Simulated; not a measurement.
## Band-structure calculation, with input and output: AlRh

AlRh (Pm-3m, 2 atoms in the cell), computed with DFT, r2SCAN, PAW with the program's default frozen-core files, scalar-relativistic, no spin polarisation.

The structure derives from a Materials Project entry. It belongs to a series of runs on one base structure; here: PAW files in place of LAPW. Figures and captions count atoms from 1; the log counts them from 0 in places.

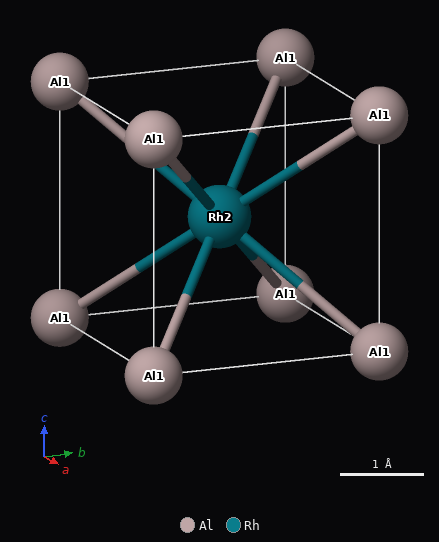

Fig. 1: The structure (ball-and-stick view of the cell of the calculation, seen slightly off an axis; atoms are numbered from 1 in the order of the input).

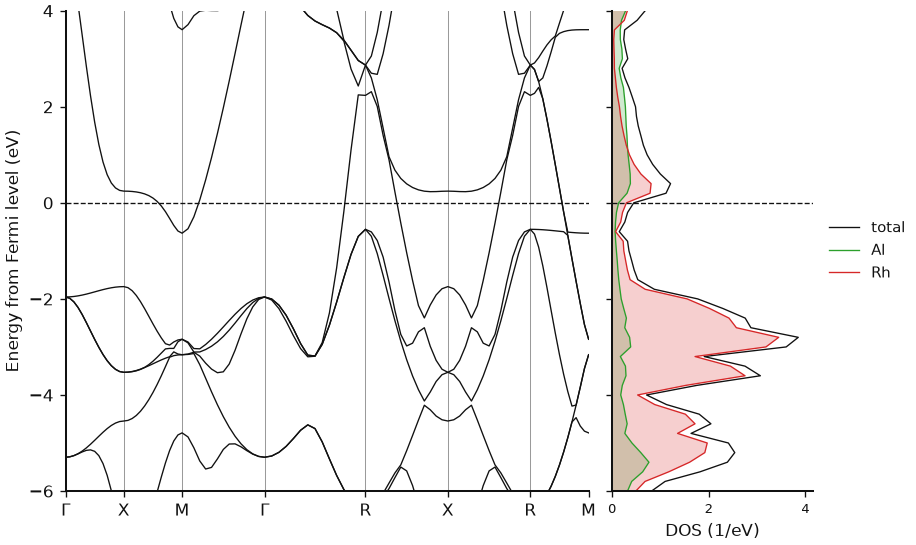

Fig. 2: Band structure along Γ–X–M–Γ–R–X–R–M and density of states (projected on Löwdin-orthogonalised atomic shells), with energies from the Fermi level. Bands cross the Fermi level: a metal at this level of theory.

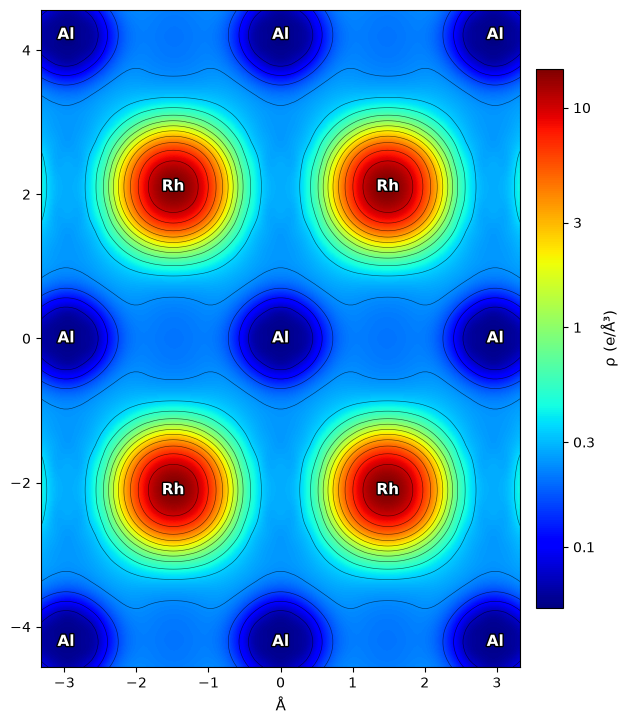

Fig. 3: Valence pseudo-density on the (110) plane of the conventional cell. The plane passes through Al and Rh nuclei. Al–Rh (2.58 Å): the density is about 0.35 e/Å³ at the midpoint. Away from the nuclei the density in this plane falls to 0.21 e/Å³ at its lowest. In a PAW calculation such maps are meaningful between the atoms, not at the nuclei.

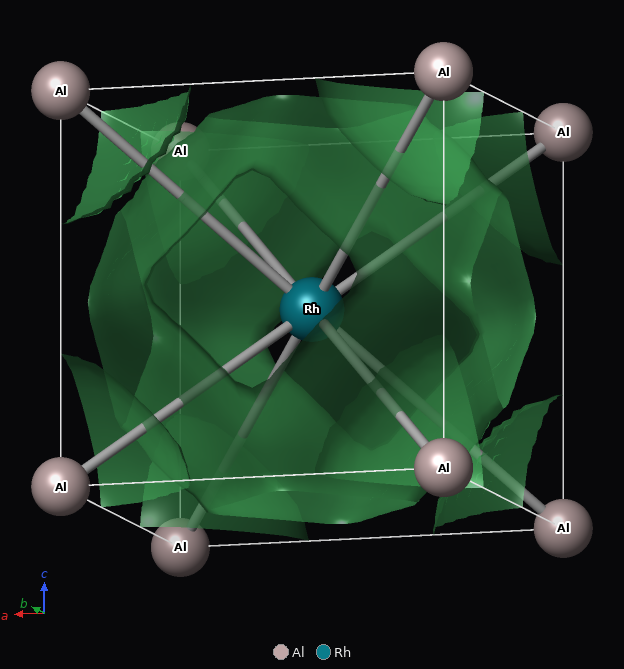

Fig. 4: Isosurface of the electron localisation function at 0.4 (green), seen at an oblique angle. Core shells and regions of very low density are left out. Sticks mark near contacts. The outline is the cell set on symmetry axes. Values along some short contacts: Al–Rh (2.58 Å): the ELF is about 0.35 at the midpoint (no shared electron pair).

These pictures come from the run below.

### The input
```yaml
crystal:
  lattice:
    - [2.97732247, 0.0, 0.0]
    - [0.0, 2.97732247, 0.0]
    - [0.0, 0.0, 2.97732247]
  atoms:
    - { symbol: Al, position: [0.0, 0.0, 0.0] }
    - { symbol: Rh, position: [0.5, 0.5, 0.5] }
kpoints:
  mp_grid: { grid: [11, 11, 11] }
  band_path:
    path:
      - [0.0, 0.0, 0.0]
      - [0.0, 0.5, 0.0]
      - [0.5, 0.5, 0.0]
      - [0.0, 0.0, 0.0]
      - [0.5, 0.5, 0.5]
      - [0.0, 0.5, 0.0]
      - [0.5, 0.5, 0.5]
      - [0.5, 0.5, 0.0]
    npoints: 14
scf:
  occupations: { method: fermi_dirac, width: 0.03 }
hamiltonian:
  xc: r2scan
  pseudopotentials: { kind: paw }
output:
  forces: true
  stress: true
  eigenvalues: true
  efg: { contact_densities: true }
  populations: true
  bader: true
  dos: { projected: true, de: 0.2, e_range: [-14, 8] }
  write_density: true
  write_potential: true
  elf: true
  volumetric_format: npy
```

Command:
```bash
dft run input.yaml --threads 1 --pin off --max-ram 2048MiB --backend cpu --events-out ev --progress --plain --runs-dir out
```

### Output
```
Rh: output.efg is read without spin–orbit coupling, which moves field gradients at and beside such atoms by some per cent and up to a factor of two; PAW files take it under magnetization.noncollinear and magnetization.spin_orbit
Engine: dft, aarch64-unknown-linux-gnu
Pseudopotentials: kind: paw
Pseudopotential: Al, paw, valence charge 3, recommended cutoff 500 eV (meta_gga), Al.paw
Pseudopotential: Rh, paw, valence charge 17, recommended cutoff 500 eV (meta_gga), Rh.paw
Functional definition: r2SCAN
  parameter k0 = 0.174
  parameter k1 = 0.065
  parameter a1 = 4.9479
  exchange = r2scan_x(k0 = k0, k1 = k1, a1 = a1)
  correlation = r2scan_c
Crystal: 2 atoms, lattice volume = 26.392 Å³
Basis set: ecut = 500 eV, 691 PW (Γ), exchange–correlation on 96×96×96 points (64 copies of the dense FFT grid, shifted against one another)
Bands: 14, of which v1, the nominal top of the filled ones, is band 10 counted from 1 (9 counted from 0)
Symmetry: 48 space group operations
Space group: Pm-3m (ITA 221), of the structure as read, at distance tolerance 3.0e-5 Å
k-points: 56 of 1331
Non-local potential: Al, projectors of the file, l = 0: 2, l = 1: 2, l = 2: 1
Non-local potential: Rh, projectors of the file, l = 0: 3, l = 1: 2, l = 2: 2, l = 3: 1
PAW form: soft (Blöchl's): semilocal exchange-correlation on the pseudo side does not see the compensation charge
PAW frozen core: Al, regenerated for the run's functional (the file was generated under x = pbe(κ = 0.804, μ = 0.2195149727645171), c = pbe(β = 0.06672455060314922))
PAW frozen core: Rh, regenerated for the run's functional (the file was generated under x = pbe(κ = 0.804, μ = 0.2195149727645171), c = pbe(β = 0.06672455060314922))
PAW one-centre angular grid: Al, 302 points (default); XC on 160 Gauss nodes
PAW one-centre angular grid: Rh, 590 points (default); XC on 160 Gauss nodes
Initial density: superposition of atomic densities (neutral atoms: chi_scale 0, normalization atom), corrected by the library's trained network
Initial wavefunctions: pseudopotential atomic-orbital guess
Functional: x = r2scan, c = r2scan; τ floored in thin density (d = 2e-4 eV/Å³)
SCF iter   1: F=—  HF=-6957.998320 eV  |F-HF|=—  |Δ(HF+E_count)|=         —  Δρ=7.66e-3  dr2=1.24e-2  dr2_τ=2.29e-2  ethr=1.77e-3  ⟨swp⟩=5.6  Hψ=4071  notcnv=0
preconditioner: auto → none  [insulator: Δε(μ)=0.150 eV  Ē_g=9.924 eV  σ=0.030 eV  W_gap=0.68  n_scr=6 (ndim 8)  ℏωp=25.0 eV  f_vac=0.000  D(μ)=0.75/eV (n_scr^D=6)  ε∞_Penn≈7.4]
SCF iter   2: F=—  HF=-6958.017325 eV  |F-HF|=—  |Δ(HF+E_count)|=   1.90e-2  Δρ=5.86e-3  dr2=5.86e-3  dr2_τ=8.24e-4  ethr=6.19e-5  ⟨swp⟩=2.0  Hψ=1791  notcnv=0  defer=2
SCF iter   3: F=—  HF=-6958.016757 eV  |F-HF|=—  |Δ(HF+E_count)|=   5.68e-4  Δρ=2.70e-3  dr2=2.46e-3  dr2_τ=1.76e-4  ethr=2.93e-5  ⟨swp⟩=2.8  Hψ=1523  notcnv=0  defer=2
SCF iter   4: F=—  HF=-6958.016274 eV  |F-HF|=—  |Δ(HF+E_count)|=   4.83e-4  Δρ=4.36e-4  dr2=3.74e-5  dr2_τ=2.34e-6  ethr=1.23e-5  ⟨swp⟩=2.1  Hψ=1199  notcnv=0  defer=2
SCF iter   5: F=—  HF=-6958.016276 eV  |F-HF|=—  |Δ(HF+E_count)|=   2.40e-6  Δρ=1.56e-4  dr2=2.70e-6  dr2_τ=3.05e-7  ethr=1.87e-7  ⟨swp⟩=2.2  Hψ=1101  notcnv=0  defer=2
SCF iter   6: F=-6958.016278 eV  HF=-6958.016278 eV  |F-HF|=1.26e-8  |Δ(HF+E_count)|=   1.80e-6  Δρ=2.24e-5  dr2=8.62e-8  dr2_τ=5.72e-9  ethr=5.00e-10  ⟨swp⟩=6.3  Hψ=5005  notcnv=0
SCF 1 converged in 6 iterations: F = -6958.016278 eV  dr2 = 8.62e-8
  greatest PAW one-centre occupation: 1.000 electrons in one spin orbital (limit 2), on the Rh atom at site 1 (counted from 0), in its partial waves of l = 1
NSCF: frozen V_eff on 99 k-points
SCF converged after 6 iterations
Free energy (F): -6958.016278 eV
Harris-Foulkes:  -6958.016278 eV  (|F-HF|=1.26e-8)
Internal energy: -6958.014088 eV  (E = F + TS)
E sigma→0 (E₀):  -6958.015183 eV
Entropy (-TS):   -0.002190 eV (-1.095 meV/atom)
Fermi energy:    17.136115 eV
--- Per-component energies (eV) ---
  E_band       = -162.876432
  E_kinetic    = 602.821730
  E_local      = -2172.468046  (includes V_loc(G=0)·N_el)
  E_nonlocal   = 364.769197
  E_hartree    = 824.163790
  E_xc         = -256.153056
  E_vxc        = -350.038480  (∫ρ·V_xc dr)
  E_paw        = -4078.272936  (= ΣΔE_a)
  E_vpaw       = -279.621532  (= ΣTr[D̂ρ^β])
  E_aug_tail   = 0.000632  (compensation charges beyond the density's cutoff)
  E_vtau       = 23.342454  (kinetic-family band-sum trace: ∫τ·v_τ [+ j·A + Jᵃ·Aᵃ] dr)
  E_ewald      = -2242.445331
  E_core_change = -0.430067  (= ΣΔE_core)
  E_smearing   = -0.002190  (= −TS)
  E_closure    = 0.000000  (closes the sum)
  Σ components = -6958.016278   (vs F -6958.016278, Δ=0.00e0)
--- Forces (eV/Å), atoms counted from 1 ---
  atom   1  Al    -0.00000000     0.00000000    -0.00000000
  atom   2  Rh     0.00000000    -0.00000000    -0.00000000
  max |Σ_I F_I| component: 2.20e-29 eV/Å
--- Stress (GPa, compression-positive) ---
        0.160133      -0.000000       0.000000
       -0.000000       0.160133       0.000000
       -0.000000       0.000000       0.160133
  P = ⅓ Tr σ = 0.1601 GPa (1.601 kbar)
--- PAW observables at the nuclei: V_zz in 10²¹ V/m², potentials from the cell's mean, atoms counted from 1 ---
  atom   1  Al V_zz =    -0.000000   η = 0.0000   by run symmetry: forbidden
            electrostatic potential = -1238.588841 V   contact ρ = 10064.866838 e/Å³
  atom   2  Rh V_zz =    +0.000000   η = 0.0000   by run symmetry: forbidden
            electrostatic potential = -7024.102906 V   contact ρ = 789332.341180 e/Å³
--- Band table (eV; the first three rows and the last of 56) ---
  k-point 0: bands = ["-64.1441", "-31.2039", "-31.2039", "-31.2039", "5.6257", "11.8396", "11.8396", "15.1760", "15.1760", "15.1760", "22.4576", "22.4576", "22.4576", "26.9615"]
  k-point 1: bands = ["-64.1432", "-31.2169", "-31.2028", "-31.2028", "5.7910", "11.8922", "11.8929", "15.0157", "15.0157", "15.1927", "21.5501", "22.7525", "22.7525", "26.6827"]
  k-point 2: bands = ["-64.1407", "-31.2515", "-31.1999", "-31.1999", "6.2755", "11.9851", "12.0407", "14.6276", "14.6276", "15.2378", "19.9198", "23.5444", "23.5444", "25.9763"]
  k-point 55: bands = ["-64.1103", "-31.3265", "-31.3263", "-31.3263", "10.7027", "10.8392", "10.8392", "16.3529", "16.3529", "19.1242", "19.6201", "20.1512", "20.1512", "24.2215"]
--- Löwdin populations: 2 sites ---
  site symbol       q [e]
     0     Al      2.9435
     1     Rh     16.9327
  spilling = 0.006190 (of n_electrons = 20.000000)
--- Bader charges: 2 sites ---
  site symbol  charge [e]  shift [e]
     0     Al      2.0911     0.0008
     1     Rh     -2.0911     0.0008
  estimated error of the sums over rays = 3.0e-4 e
```

### File bader_charges.tsv
```
# site	symbol	x_ang	y_ang	z_ang	partial_charge_e	electrons	volume_ang3	relative_density_drop	shared_charge_e	partial_wave_shift_e
# quadrature_error_electrons = 3.0e-4
0	Al	0.0000	0.0000	0.0000	2.09111	10.90889	4.99	-	2.09111	0.00080
1	Rh	1.4887	1.4887	1.4887	-2.09111	47.09111	21.40	-	-2.09111	0.00080
```

### File populations.tsv
```
# site	symbol	l	j	q
# orbitals = lowdin
# n_electrons = 20.000000
# spilling = 0.006190
0	Al	0_3S	-	0.783896
0	Al	1_3P	-	2.159599
1	Rh	0_4S	-	1.969927
1	Rh	0_5S	-	0.444515
1	Rh	1_4P	-	5.980047
1	Rh	2_4D	-	8.538214
```

### File rho_z.tsv
```
# z_ang	rho[e/angstrom^3]
# format = dft-planar-average/11
# lattice	2.977322470	0.000000000	0.000000000
# lattice	0.000000000	2.977322470	0.000000000
# lattice	0.000000000	0.000000000	2.977322470
# sites	2
# site	13	0.000000000	0.000000000	0.000000000
# site	45	1.488661235	1.488661235	1.488661235
0.000000	2.065019e-1
0.124055	2.107031e-1
0.248110	2.232212e-1
0.372165	2.474269e-1
0.496220	2.883647e-1
0.620276	3.577157e-1
0.744331	4.830798e-1
0.868386	6.865909e-1
0.992441	9.635164e-1
1.116496	1.279942e0
1.240551	1.570310e0
1.364606	1.764398e0
1.488661	1.830068e0
1.612716	1.764398e0
1.736771	1.570310e0
1.860827	1.279942e0
1.984882	9.635164e-1
2.108937	6.865909e-1
2.232992	4.830798e-1
2.357047	3.577157e-1
2.481102	2.883647e-1
2.605157	2.474269e-1
2.729212	2.232212e-1
2.853267	2.107031e-1
```

### File v_z.tsv
```
# z_ang	v_es[eV]	v_tot[eV]
# format = dft-planar-average/11
# xc	r2scan
# density_cutoff_ev	2000
# datasets	Al=:simpson_from_first_knot:soft:shift=0	Rh=:simpson_from_first_knot:soft:shift=0
# lattice	2.977322470	0.000000000	0.000000000
# lattice	0.000000000	2.977322470	0.000000000
# lattice	0.000000000	0.000000000	2.977322470
# sites	2
# site	13	0.000000000	0.000000000	0.000000000
# site	45	1.488661235	1.488661235	1.488661235
0.000000	1.133020e1	-3.692499e-1
0.124055	1.127778e1	-2.988321e-1
0.248110	1.112445e1	-3.115040e-1
0.372165	1.089997e1	-5.632603e-1
0.496220	1.062487e1	-9.754626e-1
0.620276	1.008939e1	-1.909379e0
0.744331	8.998830e0	-3.745043e0
0.868386	7.243544e0	-6.448348e0
0.992441	4.963449e0	-9.689112e0
1.116496	2.548650e0	-1.284201e1
1.240551	4.660833e-1	-1.543571e1
1.364606	-9.315869e-1	-1.714115e1
1.488661	-1.426079e0	-1.771907e1
1.612716	-9.315869e-1	-1.714115e1
1.736771	4.660833e-1	-1.543571e1
1.860827	2.548650e0	-1.284201e1
1.984882	4.963449e0	-9.689112e0
2.108937	7.243544e0	-6.448348e0
2.232992	8.998830e0	-3.745043e0
2.357047	1.008939e1	-1.909379e0
2.481102	1.062487e1	-9.754626e-1
2.605157	1.089997e1	-5.632603e-1
2.729212	1.112445e1	-3.115040e-1
2.853267	1.127778e1	-2.988321e-1
```

### Results in brief

```json
{"quantity": "outcome", "value": "converged"}
{"quantity": "space group (tolerance 0.01 Å)", "value": "Pm-3m (221)"}
{"quantity": "electrons treated", "value": "20"}
{"quantity": "free energy", "value": "−6958.0163 eV"}
{"quantity": "Fermi energy", "value": "17.136 eV"}
{"quantity": "pressure", "value": "0.16 GPa"}
{"quantity": "field gradient V_zz (10²¹ V/m²)", "value": "zero at all sites"}
{"quantity": "electronic character", "value": "metal"}
{"quantity": "largest force (length of the vector)", "value": "under 0.001 eV/Å"}
{"quantity": "hardware", "value": "1 thread of an Arm (aarch64) CPU, shared host"}
{"quantity": "wall time", "value": "16 s"}
{"quantity": "peak memory", "value": "0.37 GiB"}
```

### Notes

Warnings of the run: the field gradients leave out spin–orbit coupling.
